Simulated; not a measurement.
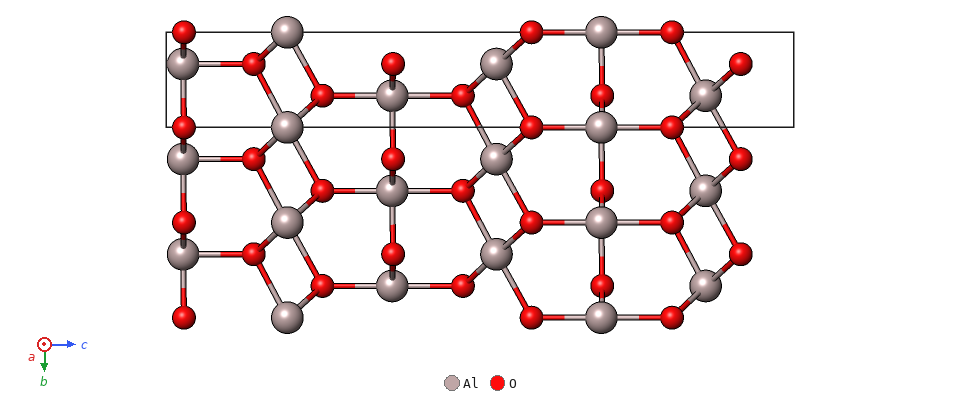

Projection along an edge of the hexagonal mesh, stacking direction c to the right. Every atom sits on one of the three columns of the mesh; call them A, B, C in the order in which they first turn up. The sequence starts with the first layer at or above the cell's origin.

Al2O3 (space group R3m, No. 160). Coordinates: the geometry relaxed at fixed volume with DFT PBE, scalar-relativistic, plane waves, PAW.

Read off the stacking sequence over one period.

O(A)+Al(B) – O(B) – Al(A) – O(C) – O(B)+Al(C) – O(C) – Al(B) – O(A) – Al(A)+O(C) – O(A) – Al(C) – O(B) (twelve layers in 16.85 Å).

Timing: the PBE fixed-volume relaxation behind this (5 atoms in its input) needed 30 s on one thread (processor not recorded). The program was a development build.
